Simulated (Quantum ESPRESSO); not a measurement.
System: Zn, space group Im-3m (No. 229).

Input file:
```
&CONTROL
  calculation = 'scf'
  prefix = 'pwscf'
  outdir = './tmp'
  pseudo_dir = './pseudo'
  tprnfor = .true.
  tstress = .true.
  disk_io = 'nowf'
/
&SYSTEM
  ibrav = 0
  nat = 1
  ntyp = 1
  ecutwfc = 70
  nbnd = 16
  input_dft = 'r2scan'
  occupations = 'smearing'
  smearing = 'fd'
  degauss = 0.00367493
  nosym = .true.
  nr1 = 32
  nr2 = 32
  nr3 = 32
/
&ELECTRONS
  conv_thr = 1d-08
  electron_maxstep = 120
  mixing_beta = 0.5
/
ATOMIC_SPECIES
Zn    65.3800 Zn_ONCV_PBE-1.2.upf
CELL_PARAMETERS angstrom
  -1.5690370000    1.5690370000    1.5690370000
   1.5690370000   -1.5690370000    1.5690370000
   1.5690370000    1.5690370000   -1.5690370000
ATOMIC_POSITIONS crystal
Zn     0.0000000000    0.0000000000    0.0000000000
K_POINTS automatic
9 9 9 0 0 0
```

Command:
```bash
OMP_NUM_THREADS=1 mpirun -n 2 pw.x -nk 2 -in pw.in > pw.out
```

Method: plane-wave DFT, no spin polarisation; energies at scaled volumes of the given cell, shape and fractions fixed, counted from the fit's minimum, third-order Birch-Murnaghan fit (Quantum ESPRESSO 7.5). Level: r2SCAN.

- k mesh: 9×9×9
- occupations: Fermi–Dirac
- smearing width: 0.05 eV
- potentials: SG15 PBE 1.2
- wave cutoff: 952.4 eV
- density cutoff: 3810 eV

What does the calculation give for the energy and pressure against volume? The volume takes the values 14.52, 14.83, 15.14, 15.45, 15.76, 16.07, 16.38 Å³/atom.

A third-order Birch–Murnaghan fit gives V0 = 14.63 Å³/atom, B0 = 86.4 GPa and B′ = 5.4. The energy rises from 0.23 meV/atom at volume 14.52 Å³/atom to 44.06 meV/atom at 16.38 Å³/atom. The pressure falls from 0.50 GPa at volume 14.52 Å³/atom to −7.30 GPa at 16.38 Å³/atom, and changes sign near 14.61 Å³/atom.

| volume (Å³/atom) | energy (meV/atom) | pressure (GPa) |
| --- | --- | --- |
| 14.52 | 0.23 | 0.50 |
| 14.83 | 0.71 | −1.27 |
| 15.14 | 4.42 | −2.83 |
| 15.45 | 10.93 | −4.19 |
| 15.76 | 19.93 | −5.38 |
| 16.07 | 31.08 | −6.42 |
| 16.38 | 44.06 | −7.30 |

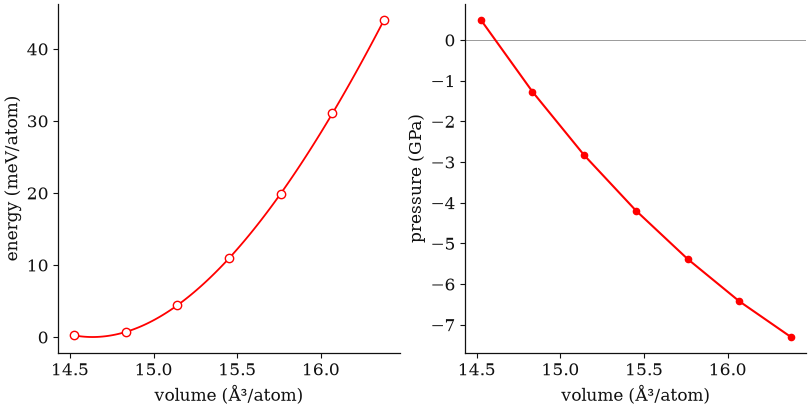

Keep in mind: coarse mesh; potentials made for another functional.

Time and hardware: the r2SCAN equation of state behind this needed 22 min of wall time on 2 MPI ranks of Arm Neoverse V1. The host was shared, so the time is rough.
